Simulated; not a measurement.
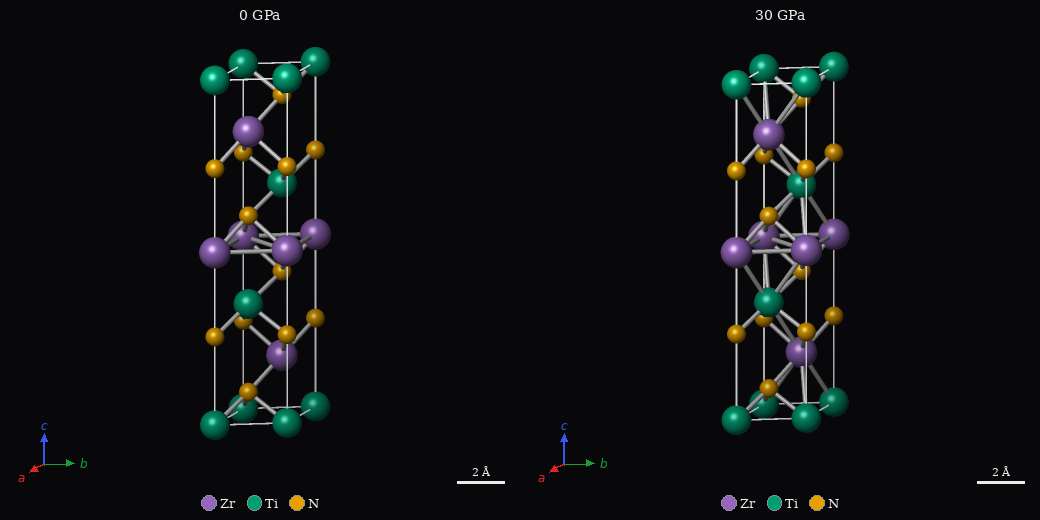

ZrTiN₂, space group R-3m (No. 166), relaxed (cell and atoms) under a series of hydrostatic pressures; the conventional cell is drawn at the lowest and the highest, to one scale (sticks follow a distance rule). The start was a structure listed in the Materials Project. It needn't be the stable form of this composition.

Alike in all runs: unnamed code; functional PBEsol; potentials built-in PAW; cutoff 420 eV; k mesh 10 × 10 × 10 on the run's cell of 4 atoms; occupations fermi-dirac, width 0.05 eV; no spin polarisation; no spin-orbit coupling.

| pressure (GPa) | volume (Å³/atom) | a (Å) | c (Å) |
| --- | --- | --- | --- |
| 0.0 | 10.551 | 3.104 | 15.176 |
| 2.0 | 10.476 | 3.096 | 15.143 |
| 5.0 | ? | ? | ? |
| 10.0 | 10.201 | 3.068 | 15.022 |
| 20.0 | 9.904 | 3.036 | 14.889 |
| 30.0 | 9.645 | 3.008 | 14.772 |

> What equation of state do the given rows imply, and what volume does it predict for the missing row?

The fit gives V0 = 10.55 Å³/atom, B0 = 276 GPa and B0′ = 4.3, which puts the volume at 5.0 GPa at 10.37 Å³/atom. The run gave volume 10.369 Å³/atom; a 3.085 Å; c 15.096 Å.

> Which axis yields most up to 30 GPa?

The a axis: a −3.1 %, c −2.7 %, against −8.6 % in volume.

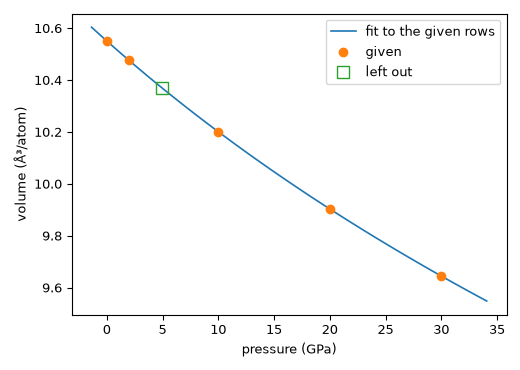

Volume against pressure, with the fit. The structure was kept in its own symmetry, so a change to another phase within this range wouldn't be seen.

Caveat: the plane-wave basis is chosen anew once the cell has moved, so the energies of steps on either side of that aren't comparable; the pressure holds a Pulay correction of +0.5 GPa for the finite cutoff.

Timing: 6 timed runs behind this (PBEsol cell relaxation; inputs of 4 atoms) took 30 to 37 s of wall time each (median 34 s), on 2 threads of Arm Neoverse V1. Launch command: `dft run input.yaml --threads 2 --pin off --max-ram 5632MiB --backend cpu --events-out ev --progress --plain --runs-dir out`. The hosts were shared with other jobs. The program was a development build.
